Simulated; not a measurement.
System: substitution (removed In, added Sn) in InP.

Structure:
```
CELL_PARAMETERS angstrom
4.20630 0.00000 0.00000
-2.10310 3.64270 0.00000
0.00000 0.00000 6.90510
ATOMIC_POSITIONS crystal
In 0.66667 0.33333 0.50020
In 0.33333 0.66667 0.00020
P 0.66667 0.33333 0.87480
P 0.33333 0.66667 0.37480
```

Calculation: charge states of a point defect in a periodic supercell, each relaxed, energies over the elements' standard states with the Fermi level at the host's valence band top, point-charge and potential alignment terms added, no band filling term, levels over that top; plane waves with PAW datasets; energies extrapolated to zero smearing. Level: PBE, allowed.

```json
{"setting": "host atoms in supercell", "value": "48"}
{"setting": "wave cutoff", "value": "420 eV"}
{"setting": "k mesh", "value": "2×2×2"}
{"setting": "occupations", "value": "Gaussian"}
{"setting": "smearing width", "value": "0.01 eV"}
{"setting": "k shift", "value": "(0.5, 0.5, 0.5) (mesh steps)"}
{"setting": "start displacement", "value": "0 Å"}
{"setting": "defect kind", "value": "substitution"}
{"setting": "removed element", "value": "In"}
{"setting": "added element", "value": "Sn"}
{"setting": "defect place", "value": "(0.6667, 0.3333, 0.5002) (fraction of the host cell vector)"}
{"setting": "host gap", "value": "0.501 eV"}
{"setting": "static dielectric xx yy zz", "value": "(13.9, 13.9, 14.91)"}
```

Describe the result: the formation energy of each charge state against the Fermi level.

Of the charges run, +1 is the lowest at every Fermi level in the gap, so no transition level between them lies inside it. Of the charges run, the lowest is +1 at the valence band top, +1 at mid-gap and +1 at the conduction band bottom, 0.50 eV higher. With the Fermi level at mid-gap the formation energy is 0.3 eV against the elements' standard states.

```json
{"charge": "+1", "formation energy with the Fermi level at the valence band top (eV)": "0.00"}
{"charge": "0", "formation energy with the Fermi level at the valence band top (eV)": "1.15"}
{"charge": "-1", "formation energy with the Fermi level at the valence band top (eV)": "2.60"}
```

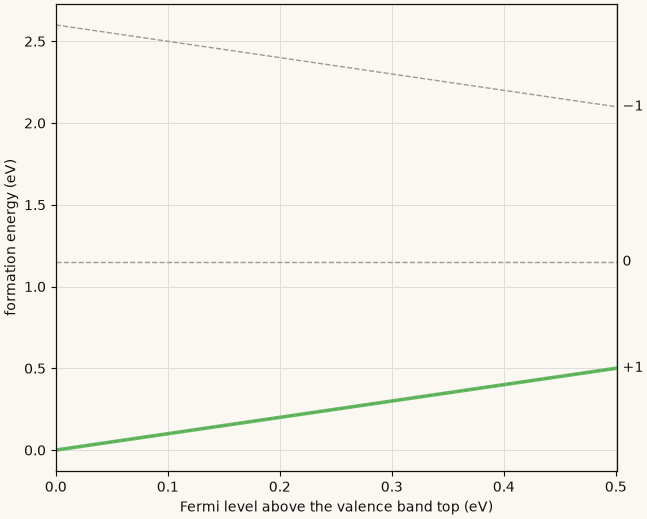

The thick line follows the lowest charge state; the axis spans the host's computed gap.

Limits of the calculation: a crossing between the sampled k points may be missed; charged cell in a neutralising background; coarse k mesh; fractional moment from partly filled bands; narrow smearing for a metal; small supercell; symmetry that the supercell leaves at the site kept.

Wall times with 48 atoms in the input: PBE single point, 33 s; PBE relaxation (3 runs), 3 to 6.6 min each. They ran on 4 threads of Arm Neoverse V1. Launch command: `dft run input.yaml --threads 4 --pin off --max-ram 6144MiB --backend cpu --events-out ev --progress --plain --runs-dir out`. The times give a sense of scale, and aren't a controlled comparison. The machines were shared, so the times are rough. The program was a development build.
